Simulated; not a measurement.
**Hg: energies, forces and stress near the listed structure**

A set of self-consistent runs on Hg under random distortions, further strains and shifts, swapped elements, distortions that keep the symmetry, other functionals, to map its energy surface near the listed cell.

Computed with an electronic-structure code (DFT PBEsol, scalar-relativistic, plane waves, PAW, unless a step's input says otherwise).

1 further run of the same task is left out (set aside as unsound or not needed).

### 1 The structure to begin with

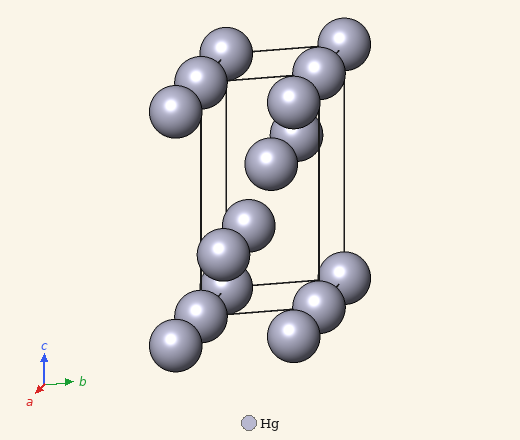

Start, viewed slightly off an axis; mercury light grey. 2×1×1 cells are drawn. Atoms on the faces are drawn again on the opposite ones. The cell drawn here is the conventional one.

Coordinates:

```cif
data_structure
_symmetry_space_group_name_H-M 'P 1'
_symmetry_Int_Tables_number 1
_cell_length_a 2.9969
_cell_length_b 2.9969
_cell_length_c 2.9969
_cell_angle_alpha 70.517
_cell_angle_beta 70.517
_cell_angle_gamma 70.517
_cell_volume 23.16
loop_
_atom_site_label
_atom_site_type_symbol
_atom_site_fract_x
_atom_site_fract_y
_atom_site_fract_z
_atom_site_occupancy
Hg1 Hg 0.00000 0.00000 0.00000 1
```

The structure comes from the Crystallography Open Database.

### 2 A change within the space group

Against the listed cell: strain xx, yy, zz, yz, xz, xy = -0.4, -0.4, +5.6, +0.0, +0.0, +0.0 %.

input.yaml reads:

```yaml
crystal:
  lattice:
    - [1.7234264536, 0.9950207269, 2.3595508]
    - [-1.7234264536, 0.9950207269, 2.3595508]
    - [0.0, -1.9900414538, 2.3595508]
  atoms:
    - { symbol: Hg, position: [0.0, 0.0, 0.0] }
basis:
  ecutwfc: 420
kpoints:
  mp_grid: { grid: [15, 15, 15] }
hamiltonian:
  xc: pbesol
scf:
  occupations: { method: gaussian, width: 0.1 }
output:
  forces: true
  stress: true
  eigenvalues: true
```

Launch:

```
$ dft run input.yaml --threads 1 --pin off --max-ram 1331MiB --backend cpu --events-out ev --progress --plain --runs-dir out
```

Output, cut to the lines that bear on the results:

```text
Warning: RAYON_NUM_THREADS=1 ignored (pool sized by the plan → 1); use --threads N
[...]
Pseudopotentials: kind: paw
Pseudopotential: Hg, paw, valence charge 20, recommended cutoff 420 eV (normal), Hg.paw
Functional definition: PBEsol
[...]
Crystal: 1 atoms, lattice volume = 24.278 Å³
Basis set: ecut = 420 eV, 481 PW (Γ), exchange–correlation on 48×48×48 points (8 copies of the dense FFT grid, shifted against one another)
Bands: 14, of which v1, the nominal top of the filled ones, is band 10 counted from 1 (9 counted from 0)
Symmetry: 12 space group operations
Space group: R-3m (ITA 166), of the structure as read, at distance tolerance 2.9e-5 Å
k-points: 344 of 3375
[...]
SCF iter   1: F=—  HF=-13668.001017 eV  |F-HF|=—  |Δ(HF+E_count)|=         —  Δρ=3.74e-3  dr2=3.85e-3  ethr=1.77e-3  ⟨swp⟩=5.0  Hψ=24416  notcnv=0
[...]
SCF iter   6: F=-13668.000106 eV  HF=-13668.000106 eV  |F-HF|=2.73e-11  |Δ(HF+E_count)|=   1.75e-9  Δρ=4.63e-7  dr2=4.82e-11  ethr=2.96e-11  ⟨swp⟩=1.9  Hψ=14987  notcnv=0
[...]
SCF converged after 6 iterations
Free energy (F): -13668.000106 eV
[...]
E sigma→0 (E₀):  -13667.999151 eV
Entropy (-TS):   -0.001910 eV (-1.910 meV/atom)
Fermi energy:    14.061253 eV
[...]
--- Forces (eV/Å), atoms counted from 1 ---
  atom   1  Hg     0.00000000    -0.00000000    -0.00000000
[...]
--- Stress (GPa, compression-positive) ---
       -1.029177       0.000000       0.000000
        0.000000      -1.029177       0.000000
        0.000000       0.000000      -2.216592
  P = ⅓ Tr σ = -1.4250 GPa (-14.250 kbar)
--- Band table (eV; the first three rows and the last of 344) ---
  k-point 0: bands = ["-100.6781", "-49.0490", "-49.0433", "-49.0433", "5.1834", "6.7770", "6.7770", "7.6636", "7.9077", "7.9077", "26.0355", "26.6854", "26.6854", "31.2062"]
[...]
```

It took 6.2 s on 1 thread of an Arm CPU, shared host; peak memory 0.36 GiB.

### 3 A change within a subgroup

What differs from the listed cell: strain xx, yy, zz, yz, xz, xy = +3.1, -2.1, -3.7, +0.0, +1.0, +1.7 %.

input.yaml reads:

```yaml
crystal:
  lattice:
    - [1.8237794095, 1.0067546934, 2.1695496513]
    - [-1.7439659295, 0.9487650781, 2.1336694418]
    - [-0.01031374, -1.9561229514, 2.1518792269]
  atoms:
    - { symbol: Hg, position: [0.0, 0.0, 0.0] }
basis:
  ecutwfc: 420
kpoints:
  mp_grid: { grid: [14, 14, 14] }
hamiltonian:
  xc: pbesol
scf:
  occupations: { method: gaussian, width: 0.1 }
output:
  forces: true
  stress: true
  eigenvalues: true
  populations: true
```

Launch:

```
$ dft run input.yaml --threads 1 --pin off --max-ram 1331MiB --backend cpu --events-out ev --progress --plain --runs-dir out
```

Output, cut to the lines that bear on the results:

```text
Warning: RAYON_NUM_THREADS=1 ignored (pool sized by the plan → 1); use --threads N
[...]
[... 3 set-up lines as earlier in the session ...]
[...]
Crystal: 1 atoms, lattice volume = 22.514 Å³
Basis set: ecut = 420 eV, 431 PW (Γ), exchange–correlation on 48×40×40 points (8 copies of the dense FFT grid, shifted against one another)
Bands: 14, of which v1, the nominal top of the filled ones, is band 10 counted from 1 (9 counted from 0)
Symmetry: 2 space group operations
Space group: P-1 (ITA 2), of the structure as read, at distance tolerance 2.8e-5 Å
k-points: 1376 of 2744
[...]
SCF iter   1: F=—  HF=-13667.999986 eV  |F-HF|=—  |Δ(HF+E_count)|=         —  Δρ=3.24e-3  dr2=2.24e-3  ethr=1.77e-3  ⟨swp⟩=5.0  Hψ=97717  notcnv=0
[...]
SCF iter   6: F=-13667.999647 eV  HF=-13667.999647 eV  |F-HF|=1.09e-10  |Δ(HF+E_count)|=   2.40e-9  Δρ=8.70e-7  dr2=1.60e-10  ethr=3.48e-11  ⟨swp⟩=1.9  Hψ=61408  notcnv=0
[...]
SCF converged after 6 iterations
Free energy (F): -13667.999647 eV
[...]
E sigma→0 (E₀):  -13667.998970 eV
Entropy (-TS):   -0.001354 eV (-1.354 meV/atom)
Fermi energy:    15.674331 eV
[...]
--- Forces (eV/Å), atoms counted from 1 ---
  atom   1  Hg     0.00000000     0.00000000     0.00000000
[...]
--- Stress (GPa, compression-positive) ---
        2.372765      -0.384135      -0.905572
       -0.384135       3.116855      -0.569021
       -0.905572      -0.569021       4.267210
  P = ⅓ Tr σ = 3.2523 GPa (32.523 kbar)
--- Band table (eV; the first three rows and the last of 1376) ---
  k-point 0: bands = ["-99.3846", "-47.7438", "-47.7375", "-47.7355", "6.0359", "7.6134", "7.6759", "9.2795", "9.3973", "9.4762", "26.5801", "27.9316", "28.7640", "32.2433"]
[...]
--- Löwdin populations: 1 site ---
  site symbol       q [e]
     0     Hg     19.6477
  spilling = 0.017615 (of n_electrons = 20.000000)
```

It took 29 s on 1 thread of an Arm CPU, shared host; peak memory 0.6 GiB.

By site:

| atom | Löwdin electrons |
| --- | --- |
| Hg1 | 19.65 |

The Löwdin counts miss 0.35 of the 20 electrons, which the atomic orbitals do not span, so they are no charges.

### 4 A random distortion, cell strained

The change: strain xx, yy, zz, yz, xz, xy = +3.3, +3.5, +2.1, -1.0, -0.3, -0.4 %.

Changes to input.yaml since step 3:

```diff
@@ -2,5 +2,5 @@
   lattice:
-    - [1.8237794095, 1.0067546934, 2.1695496513]
-    - [-1.7439659295, 0.9487650781, 2.1336694418]
-    - [-0.01031374, -1.9561229514, 2.1518792269]
+    - [1.7768247739, 1.004600962, 2.2667283365]
+    - [-1.7969409666, 1.0191675658, 2.2757935389]
+    - [0.0025569526, -2.0907885277, 2.3012254246]
   atoms:
```

Launch:

```
$ dft run input.yaml --threads 1 --pin off --max-ram 1331MiB --backend cpu --events-out ev --progress --plain --runs-dir out
```

Output, cut to the lines that bear on the results:

```text
Warning: RAYON_NUM_THREADS=1 ignored (pool sized by the plan → 1); use --threads N
[...]
[... 3 set-up lines as earlier in the session ...]
[...]
Crystal: 1 atoms, lattice volume = 25.292 Å³
Basis set: ecut = 420 eV, 483 PW (Γ), exchange–correlation on 48×48×48 points (8 copies of the dense FFT grid, shifted against one another)
Bands: 14, of which v1, the nominal top of the filled ones, is band 10 counted from 1 (9 counted from 0)
[... 1 set-up line as earlier in the session ...]
Space group: P-1 (ITA 2), of the structure as read, at distance tolerance 2.9e-5 Å
k-points: 1376 of 2744
[...]
SCF iter   1: F=—  HF=-13668.003747 eV  |F-HF|=—  |Δ(HF+E_count)|=         —  Δρ=3.57e-3  dr2=3.77e-3  ethr=1.77e-3  ⟨swp⟩=5.1  Hψ=98073  notcnv=0
[...]
SCF iter   6: F=-13668.002903 eV  HF=-13668.002903 eV  |F-HF|=7.28e-12  |Δ(HF+E_count)|=  9.19e-10  Δρ=4.45e-7  dr2=4.35e-11  ethr=2.14e-11  ⟨swp⟩=1.8  Hψ=60586  notcnv=0
[...]
SCF converged after 6 iterations
Free energy (F): -13668.002903 eV
[...]
E sigma→0 (E₀):  -13668.002439 eV
Entropy (-TS):   -0.000929 eV (-0.929 meV/atom)
Fermi energy:    13.317059 eV
[...]
--- Forces (eV/Å), atoms counted from 1 ---
  atom   1  Hg     0.00000000     0.00000000     0.00000000
[...]
--- Stress (GPa, compression-positive) ---
       -1.584463       0.108688       0.142614
        0.108688      -1.878129       0.264539
        0.142614       0.264539      -3.063952
  P = ⅓ Tr σ = -2.1755 GPa (-21.755 kbar)
--- Band table (eV; the first three rows and the last of 1376) ---
  k-point 0: bands = ["-101.3987", "-49.7716", "-49.7639", "-49.7628", "4.6899", "5.9164", "5.9694", "7.1310", "7.2364", "7.2702", "24.6451", "24.9923", "25.3894", "29.3628"]
[...]
--- Löwdin populations: 1 site ---
  site symbol       q [e]
     0     Hg     19.7106
  spilling = 0.014471 (of n_electrons = 20.000000)
```

Run time: 31 s. Hardware: 1 thread of an Arm CPU, shared host; peak memory 0.63 GiB.

Site by site:

| atom | Löwdin electrons |
| --- | --- |
| Hg1 | 19.71 |

The Löwdin counts miss 0.29 of the 20 electrons, which the atomic orbitals do not span, so they are no charges.

### 5 A distortion that keeps the symmetry

Against the listed cell: strain xx, yy, zz, yz, xz, xy = +0.8, +0.8, +9.8, +0.0, +0.0, +0.0 %.

input.yaml reads:

```yaml
crystal:
  lattice:
    - [1.7437885589, 1.0067767939, 2.45286498]
    - [-1.7437885589, 1.0067767939, 2.45286498]
    - [0.0, -2.0135535878, 2.45286498]
  atoms:
    - { symbol: Hg, position: [0.0, 0.0, 0.0] }
basis:
  ecutwfc: 420
kpoints:
  mp_grid: { grid: [15, 15, 15] }
hamiltonian:
  xc: pbesol
scf:
  occupations: { method: gaussian, width: 0.1 }
output:
  forces: true
  stress: true
  eigenvalues: true
```

Launch:

```
$ dft run input.yaml --threads 1 --pin off --max-ram 1331MiB --backend cpu --events-out ev --progress --plain --runs-dir out
```

Output, cut to the lines that bear on the results:

```text
Warning: RAYON_NUM_THREADS=1 ignored (pool sized by the plan → 1); use --threads N
[...]
[... 3 set-up lines as earlier in the session ...]
[...]
Crystal: 1 atoms, lattice volume = 25.838 Å³
Basis set: ecut = 420 eV, 495 PW (Γ), exchange–correlation on 48×48×48 points (8 copies of the dense FFT grid, shifted against one another)
Bands: 14, of which v1, the nominal top of the filled ones, is band 10 counted from 1 (9 counted from 0)
[... 1 set-up line as earlier in the session ...]
Space group: R-3m (ITA 166), of the structure as read, at distance tolerance 3.0e-5 Å
k-points: 344 of 3375
[...]
SCF iter   1: F=—  HF=-13667.976439 eV  |F-HF|=—  |Δ(HF+E_count)|=         —  Δρ=3.57e-3  dr2=3.81e-3  ethr=1.77e-3  ⟨swp⟩=5.1  Hψ=24509  notcnv=0
[...]
SCF iter   6: F=-13667.975531 eV  HF=-13667.975531 eV  |F-HF|=3.64e-11  |Δ(HF+E_count)|=   2.53e-9  Δρ=4.95e-7  dr2=6.40e-11  ethr=4.14e-11  ⟨swp⟩=1.8  Hψ=15010  notcnv=0
[...]
SCF converged after 6 iterations
Free energy (F): -13667.975531 eV
[...]
E sigma→0 (E₀):  -13667.974599 eV
Entropy (-TS):   -0.001863 eV (-1.863 meV/atom)
Fermi energy:    12.840349 eV
[...]
--- Forces (eV/Å), atoms counted from 1 ---
  atom   1  Hg     0.00000000     0.00000000     0.00000000
[...]
--- Stress (GPa, compression-positive) ---
       -2.304833      -0.000000      -0.000000
       -0.000000      -2.304833       0.000000
       -0.000000       0.000000      -3.527516
  P = ⅓ Tr σ = -2.7124 GPa (-27.124 kbar)
--- Band table (eV; the first three rows and the last of 344) ---
  k-point 0: bands = ["-101.6935", "-50.0689", "-50.0652", "-50.0652", "4.5052", "5.9111", "5.9111", "6.5652", "6.8159", "6.8159", "24.8745", "25.2927", "25.2927", "29.5941"]
[...]
```

Wall time 6.7 s (1 thread of an Arm CPU, shared host); peak memory 0.37 GiB.

### 6 Substitution of an element, cell strained: Hg → Mg, first probe

What differs from the listed cell: Mg takes all sites of Hg, and lengths are scaled by 1.041 as a first guess of the size; strain xx, yy, zz, yz, xz, xy = +4.9, +4.9, -1.1, +0.0, +0.0, +0.0 %.

input.yaml reads:

```yaml
crystal:
  lattice:
    - [1.8883628097, 1.0902467765, 2.2989744684]
    - [-1.8883628097, 1.0902467765, 2.2989744684]
    - [0.0, -2.180493553, 2.2989744684]
  atoms:
    - { symbol: Mg, position: [0.0, 0.0, 0.0] }
basis:
  ecutwfc: 420
kpoints:
  mp_grid: { grid: [6, 6, 6] }
hamiltonian:
  xc: pbesol
scf:
  occupations: { method: gaussian, width: 0.1 }
output:
  forces: true
  stress: true
  eigenvalues: true
```

Launch:

```
$ dft run input.yaml --threads 1 --pin off --max-ram 1331MiB --backend cpu --events-out ev --progress --plain --runs-dir out
```

Output, cut to the lines that bear on the results:

```text
Warning: RAYON_NUM_THREADS=1 ignored (pool sized by the plan → 1); use --threads N
[...]
[... 1 set-up line as earlier in the session ...]
Pseudopotential: Mg, paw, valence charge 10, recommended cutoff 420 eV (normal), Mg.paw
[... 1 set-up line as earlier in the session ...]
[...]
Crystal: 1 atoms, lattice volume = 28.399 Å³
Basis set: ecut = 420 eV, 565 PW (Γ), exchange–correlation on 48×48×48 points (8 copies of the dense FFT grid, shifted against one another)
Bands: 9, of which v1, the nominal top of the filled ones, is band 5 counted from 1 (4 counted from 0)
[... 1 set-up line as earlier in the session ...]
Space group: R-3m (ITA 166), of the structure as read, at distance tolerance 3.1e-5 Å
k-points: 32 of 216
[...]
SCF iter   1: F=—  HF=-1911.844880 eV  |F-HF|=—  |Δ(HF+E_count)|=         —  Δρ=1.43e-3  dr2=2.37e-4  ethr=1.77e-3  ⟨swp⟩=5.6  Hψ=2000  notcnv=0
[...]
SCF iter   6: F=-1911.844542 eV  HF=-1911.844542 eV  |F-HF|=3.19e-10  |Δ(HF+E_count)|=   3.50e-9  Δρ=1.36e-6  dr2=2.72e-10  ethr=1.16e-10  ⟨swp⟩=2.0  Hψ=913  notcnv=0
[...]
SCF converged after 6 iterations
Free energy (F): -1911.844542 eV
[...]
E sigma→0 (E₀):  -1911.842535 eV
Entropy (-TS):   -0.004014 eV (-4.014 meV/atom)
Fermi energy:    4.106386 eV
[...]
--- Forces (eV/Å), atoms counted from 1 ---
  atom   1  Mg    -0.00000000     0.00000000     0.00000000
[...]
--- Stress (GPa, compression-positive) ---
       -5.388494      -0.000000       0.000000
       -0.000000      -5.388494       0.000000
       -0.000000       0.000000       0.202365
  P = ⅓ Tr σ = -3.5249 GPa (-35.249 kbar)
--- Band table (eV; the first three rows and the last of 32) ---
  k-point 0: bands = ["-71.9442", "-38.8791", "-38.8791", "-38.8700", "-2.0690", "13.1276", "13.1276", "14.0981", "14.0981"]
[...]
```

Wall time 1.2 s (1 thread of an Arm CPU, shared host); peak memory 0.24 GiB.

(Continued in part 2 of 2.)
